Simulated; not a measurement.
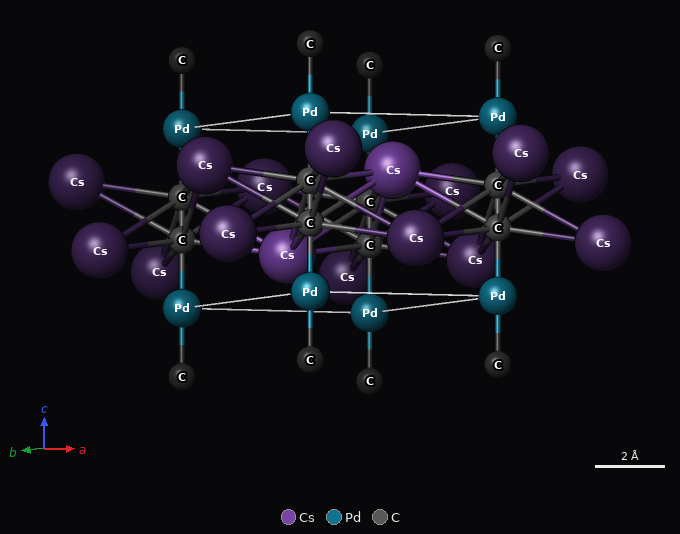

Fig. 1: The structure as given in the input (ball-and-stick view of the cell of the calculation, seen at an oblique angle; neighbours outside the cell are drawn fainter).

# Cs$_{2}$PdC$_{2}$: single-point calculation

Cs$_{2}$PdC$_{2}$ (P-3m1, 5 atoms in the cell), computed with DFT, PBE, plane waves, PAW, no spin polarisation.

The structure derives from an entry of the Crystallography Open Database. Figures and captions count atoms from 1; the log counts them from 0 in places.

Input file
```yaml
crystal:
  lattice:
    - [5.6235998005, 0.0, 0.0]
    - [-2.8117999003, 4.870180288, 0.0]
    - [0.0, 0.0, 5.2976]
  atoms:
    - { symbol: Cs, position: [0.3333333333, 0.6666666667, 0.2736] }
    - { symbol: Cs, position: [0.6666666667, 0.3333333333, 0.7264] }
    - { symbol: Pd, position: [0.0, 0.0, 0.0] }
    - { symbol: C, position: [0.0, 0.0, 0.3811] }
    - { symbol: C, position: [0.0, 0.0, 0.6189] }
kpoints:
  mp_grid: { grid: [6, 6, 5] }
  band_path:
    path:
      - [0.0, 0.0, 0.0]
      - [0.5, 0.0, 0.0]
      - [0.3333333333, 0.3333333333, 0.0]
      - [0.0, 0.0, 0.0]
      - [0.0, 0.0, 0.5]
      - [0.5, 0.0, 0.5]
      - [0.3333333333, 0.3333333333, 0.5]
      - [0.0, 0.0, 0.5]
      - [0.5, 0.0, 0.5]
    npoints: 14
scf:
  occupations: { method: tetrahedron_uncorrected }
  algorithm: density_mixing
hamiltonian:
  xc: pbe
  pseudopotentials: { kind: paw }
output:
  forces: true
  stress: true
  eigenvalues: true
  efg: { contact_densities: true }
  populations: true
```

Run on 2 threads of Arm Neoverse V1, 24 GiB of memory available, shared host.

Launch command:
```bash
dft run input.yaml --threads 2 --pin off --max-ram 6144MiB --backend cpu --events-out ev --progress --plain --runs-dir out
```

The program's output
```
Pd, Cs: output.efg is read without spin–orbit coupling, which moves field gradients at and beside such atoms by some per cent and up to a factor of two; PAW files take it under magnetization.noncollinear and magnetization.spin_orbit
Engine: dft, aarch64-unknown-linux-gnu
Pseudopotentials: kind: paw
Pseudopotential: Cs, paw, valence charge 9, recommended cutoff 420 eV (normal), Cs.paw
Pseudopotential: Pd, paw, valence charge 18, recommended cutoff 420 eV (normal), Pd.paw
Pseudopotential: C, paw, valence charge 4, recommended cutoff 420 eV (normal), C.paw
Functional definition: PBE
  parameter kappa = 0.804
  parameter beta = 0.06672455060314922
  exchange = pbe_x(kappa = kappa, mu = beta*pi^2/3)
  correlation = pbe_c(beta = beta)
Crystal: 5 atoms, lattice volume = 145.090 Å³
Basis set: ecut = 420 eV, 2813 PW (Γ), exchange–correlation on 80×80×72 points (8 copies of the dense FFT grid, shifted against one another)
Bands: 27, of which v1, the nominal top of the filled ones, is band 22 counted from 1 (21 counted from 0)
Symmetry: 12 space group operations
Space group: P-3m1 (ITA 164), of the structure as read, at distance tolerance 5.3e-5 Å
k-points: 27 of 180
Non-local potential: Cs, projectors of the file, l = 0: 3, l = 1: 2, l = 2: 2, l = 3: 2
Non-local potential: Pd, projectors of the file, l = 0: 2, l = 1: 2, l = 2: 2, l = 3: 1
Non-local potential: C, projectors of the file, l = 0: 2, l = 1: 2, l = 2: 1
PAW form: soft (Blöchl's): semilocal exchange-correlation on the pseudo side does not see the compensation charge
PAW one-centre angular grid: Cs, 194 points (default); XC on 64 Gauss nodes
PAW one-centre angular grid: Pd, 590 points (default); XC on 64 Gauss nodes
PAW one-centre angular grid: C, 110 points (default); XC on 64 Gauss nodes
Initial density: superposition of atomic densities (neutral atoms: chi_scale 0, normalization atom), corrected by the library's trained network
Initial wavefunctions: pseudopotential atomic-orbital guess
Functional: x = pbe(κ = 0.804, μ = 0.2195149727645171), c = pbe(β = 0.06672455060314922)
SCF iter   1: F=—  HF=-18816.132616 eV  |F-HF|=—  |Δ(HF+E_count)|=         —  Δρ=1.67e-3  dr2=3.69e-3  ethr=1.77e-3  ⟨swp⟩=7.5  Hψ=3636  notcnv=0
preconditioner: auto → Resta (q_TF=auto, 2.236 Å⁻¹)  ε∞=4.9  [insulator: Δε(μ)=2.136 eV  Ē_g=8.788 eV  n_scr=26 (ndim 8)  ℏωp=17.4 eV  f_vac=0.088  ε∞_Penn≈4.9]
SCF iter   2: F=—  HF=-18816.134678 eV  |F-HF|=—  |Δ(HF+E_count)|=   2.06e-3  Δρ=7.96e-4  dr2=6.02e-4  ethr=8.40e-6  ⟨swp⟩=2.9  Hψ=1677  notcnv=0  defer=27
SCF iter   3: F=—  HF=-18816.135071 eV  |F-HF|=—  |Δ(HF+E_count)|=   3.93e-4  Δρ=3.80e-4  dr2=1.26e-4  ethr=1.37e-6  ⟨swp⟩=2.3  Hψ=1060  notcnv=0  defer=27
SCF iter   4: F=—  HF=-18816.135427 eV  |F-HF|=—  |Δ(HF+E_count)|=   3.56e-4  Δρ=1.25e-4  dr2=1.39e-5  ethr=2.87e-7  ⟨swp⟩=2.6  Hψ=1259  notcnv=0  defer=27
SCF iter   5: F=—  HF=-18816.135377 eV  |F-HF|=—  |Δ(HF+E_count)|=   5.02e-5  Δρ=4.48e-5  dr2=2.31e-6  ethr=3.16e-8  ⟨swp⟩=2.1  Hψ=1056  notcnv=0  defer=27
SCF iter   6: F=-18816.135380 eV  HF=-18816.135380 eV  |F-HF|=1.32e-7  |Δ(HF+E_count)|=   2.71e-6  Δρ=7.69e-6  dr2=8.08e-8  ethr=2.27e-10  ⟨swp⟩=5.9  Hψ=3569  notcnv=0
SCF 1 converged in 6 iterations: F = -18816.135380 eV  dr2 = 8.08e-8
  greatest PAW one-centre occupation: 0.999 electrons in one spin orbital (limit 2), on the Pd atom at site 2 (counted from 0), in its partial waves of l = 0
```

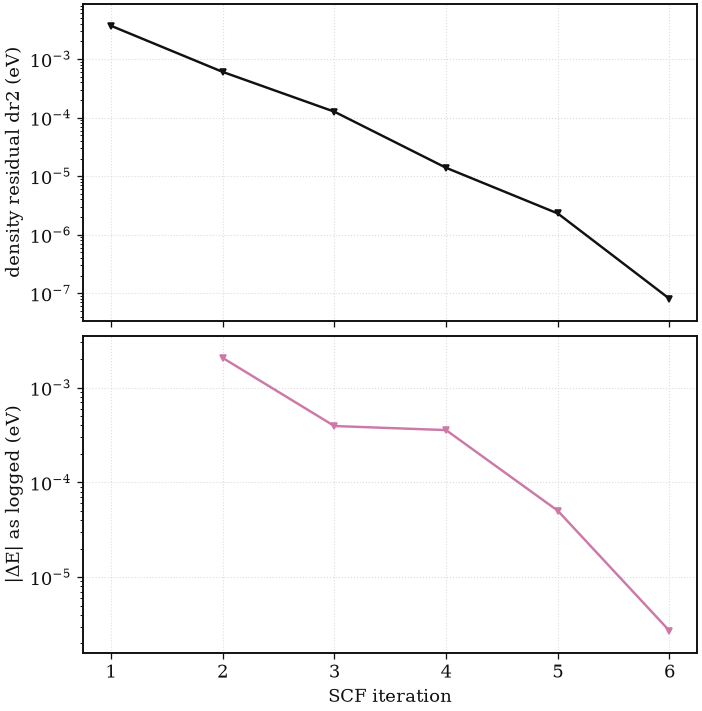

Fig. 2: Convergence of the self-consistent field: density residual dr2 and size of the energy change against the SCF iteration. The residual falls at every step.

```
NSCF: frozen V_eff on 113 k-points
SCF converged after 6 iterations
Free energy (F): -18816.135380 eV
Harris-Foulkes:  -18816.135380 eV  (|F-HF|=1.32e-7)
Internal energy: -18816.135380 eV  (E = F + TS)
E sigma→0 (E₀):  -18816.135380 eV
Fermi energy:    6.057773 eV
--- Per-component energies (eV) ---
  E_band       = -440.602641
  E_kinetic    = 975.687209
  E_local      = -4493.530371  (includes V_loc(G=0)·N_el)
  E_nonlocal   = 332.048312
  E_hartree    = 1856.427931
  E_xc         = -613.496621
  E_vxc        = -583.443298  (∫ρ·V_xc dr)
  E_paw        = -14081.702604  (= ΣΔE_a)
  E_vpaw       = -384.216277  (= ΣTr[D̂ρ^β])
  E_aug_tail   = 0.000226  (compensation charges beyond the density's cutoff)
  E_ewald      = -2791.569463
  E_smearing   = -0.000000  (= −TS)
  E_closure    = -0.000000  (closes the sum)
  Σ components = -18816.135380   (vs F -18816.135380, Δ=0.00e0)
--- Forces (eV/Å), atoms counted from 1 ---
  atom   1  Cs     0.00000000     0.00000000    -0.00744266
  atom   2  Cs     0.00000000    -0.00000000     0.00744266
  atom   3  Pd     0.00000000     0.00000000     0.00000000
  atom   4  C      0.00000000    -0.00000000    -0.74670665
  atom   5  C     -0.00000000     0.00000000     0.74670665
  max |Σ_I F_I| component: 5.78e-19 eV/Å
--- Stress (GPa, compression-positive) ---
        1.044823      -0.000000       0.000000
       -0.000000       1.044823       0.000000
       -0.000000      -0.000000       1.308248
  P = ⅓ Tr σ = 1.1326 GPa (11.326 kbar)
--- PAW observables at the nuclei: V_zz in 10²¹ V/m², potentials from the cell's mean, atoms counted from 1 ---
  atom   1  Cs V_zz =   +11.375563   η = 0.0000   by run symmetry: allowed
            electrostatic potential = -9374.202948 V   contact ρ = 1900613.013889 e/Å³
  atom   2  Cs V_zz =   +11.375563   η = 0.0000   by run symmetry: allowed
            electrostatic potential = -9374.202948 V   contact ρ = 1900613.013889 e/Å³
  atom   3  Pd V_zz =   -29.767437   η = 0.0000   by run symmetry: allowed
            electrostatic potential = -7243.373376 V   contact ρ = 865682.355724 e/Å³
  atom   4  C  V_zz =    -4.721297   η = 0.0000   by run symmetry: allowed
            electrostatic potential = -416.041573 V   contact ρ = 869.960080 e/Å³
  atom   5  C  V_zz =    -4.721297   η = 0.0000   by run symmetry: allowed
            electrostatic potential = -416.041573 V   contact ρ = 869.960080 e/Å³
--- Band table (eV; the first three rows and the last of 27) ---
  k-point 0: bands = ["-76.8581", "-42.8692", "-42.4661", "-42.4661", "-15.6355", "-15.4426", "-6.7600", "-2.8016", "-2.6306", "-2.6306", "-2.1700", "-2.1700", "-2.1323", "1.3451", "1.6517", "3.9358", "3.9358", "4.3849", "4.3849", "5.1189", "5.1315", "5.1315", "8.9235", "9.6619", "10.5100", "10.5100", "10.6862"]
  k-point 1: bands = ["-76.8581", "-42.8692", "-42.4661", "-42.4661", "-15.6192", "-15.4572", "-6.7236", "-2.7759", "-2.5882", "-2.5882", "-2.2397", "-2.2094", "-2.2094", "0.2881", "2.9330", "3.4399", "3.4399", "5.0751", "5.0751", "5.1620", "5.1620", "5.2255", "9.2695", "9.2695", "9.2933", "9.9340", "10.9173"]
  k-point 2: bands = ["-76.8581", "-42.8692", "-42.4661", "-42.4661", "-15.5830", "-15.4908", "-6.6619", "-2.6737", "-2.4856", "-2.4856", "-2.4700", "-2.3073", "-2.3073", "-0.3973", "3.0845", "3.0845", "4.0898", "5.1297", "5.1297", "5.3313", "5.9911", "5.9911", "8.2229", "8.2229", "10.0972", "10.7085", "10.8797"]
  k-point 26: bands = ["-76.8581", "-42.8692", "-42.4661", "-42.4661", "-15.5311", "-15.5311", "-6.7282", "-2.9380", "-2.9380", "-2.5299", "-2.3500", "-2.0800", "-2.0800", "-0.1749", "3.1955", "3.1955", "4.2552", "5.0907", "5.0907", "5.5705", "6.0163", "6.0163", "8.6066", "8.6066", "10.3562", "10.3562", "10.6627"]
--- Löwdin populations: 5 sites ---
  site symbol       q [e]
     0     Cs      8.3420
     1     Cs      8.3420
     2     Pd     17.4060
     3      C      4.7267
     4      C      4.7267
  spilling = 0.010378 (of n_electrons = 44.000000)
```

File populations.tsv
```
# site	symbol	l	j	q
# orbitals = lowdin
# n_electrons = 44.000000
# spilling = 0.010378
0	Cs	0_5S	-	1.943587
0	Cs	0_6S	-	0.446817
0	Cs	1_5P	-	5.951603
1	Cs	0_5S	-	1.943587
1	Cs	0_6S	-	0.446817
1	Cs	1_5P	-	5.951603
2	Pd	0_4S	-	1.991009
2	Pd	1_4P	-	5.992067
2	Pd	2_4D	-	9.422893
3	C	0_2S	-	1.293294
3	C	1_2P	-	3.433387
4	C	0_2S	-	1.293294
4	C	1_2P	-	3.433387
```

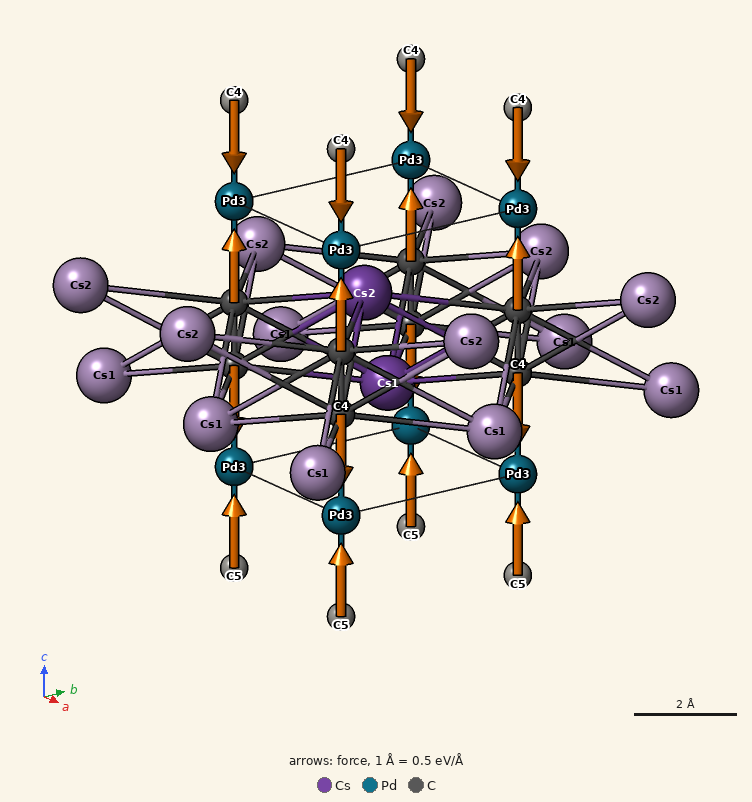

Fig. 3: Forces on the atoms as orange arrows (ball-and-stick view of the cell of the calculation, seen slightly off an axis; neighbours outside the cell are drawn fainter; atoms are numbered from 1 in the order of the input); the smallest are left out. The largest act on C4, C5 (0.75 eV/Å). The geometry is not a stationary point of this energy.

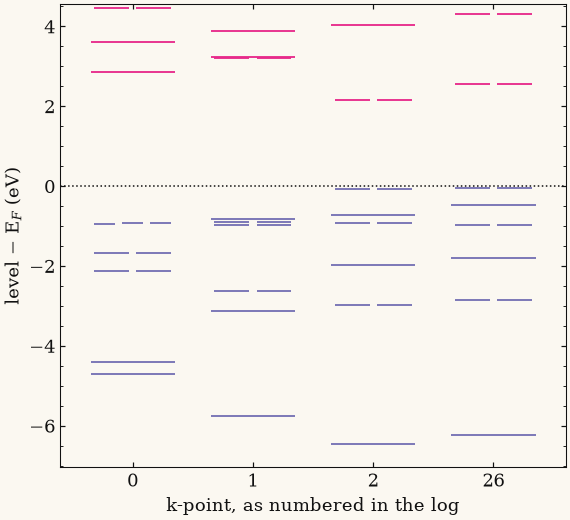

Fig. 4: Kohn–Sham levels near the Fermi level (dotted) at the few k-points that the log prints; levels within 0.02 eV of each other stand side by side. Among these points the highest filled and lowest empty levels are 2.21 eV apart; the gap on the full mesh, 2.17 eV, has an edge at a point that isn't printed.

Summary

```tsv
quantity	value
outcome	converged
space group (tolerance 0.01 Å)	P-3m1 (164)
electrons treated	44
free energy	−18816.1354 eV
Fermi energy	6.058 eV
gap on the k-point mesh	2.17 eV
pressure	1.13 GPa
largest force (length of the vector)	0.747 eV/Å
wall time	8.8 s (CPU time 17 s)
peak memory	0.55 GiB
```

Remarks

Settings chosen away from the usual ones: scf.algorithm = "density_mixing", scf.occupations.width = null, scf.occupations.method = "tetrahedron_uncorrected". The program warns: the field gradients leave out spin–orbit coupling.
